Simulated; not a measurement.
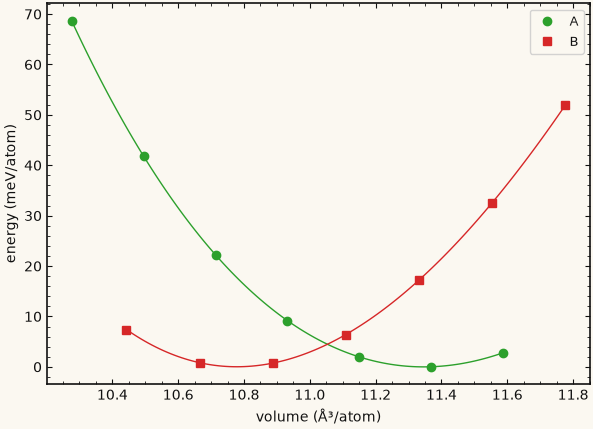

The figure compares two calculations of the energy against volume, each curve from its own zero. The first is for SiNi₃, space group Pm-3m (No. 221).

The cell holds 4 atoms.

Computed with an electronic-structure code: plane-wave DFT, collinear spins; energies at scaled volumes of the given cell, shape and fractions fixed, counted from the fit's minimum, third-order Birch-Murnaghan fit. Level: PBE, collinear spin.

k mesh 8×8×8; occupations Fermi–Dirac; smearing width 0.05 eV; potentials built-in PAW; wave cutoff 420 eV; density cutoff 1680 eV.

In the second, Si is replaced by Al on all its sites, which gives AlNi₃ in the same structure.

Question: Which of A and B is the second calculation, and what did the change do?

Answer: A. The equilibrium volume rises from 10.78 to 11.35 Å³/atom (+5.3 %) and the bulk modulus falls from 214 to 182 GPa (−15 %).

V0 and the bulk modulus come from third-order Birch–Murnaghan fits.

Time and hardware: of two timed runs behind this (PBE equation of state; inputs of 4 atoms), the shorter needed 59 s of wall time and the longer 82 s, on one thread of Intel Xeon at 2.3 GHz. The hosts were shared, and the program was a development build.
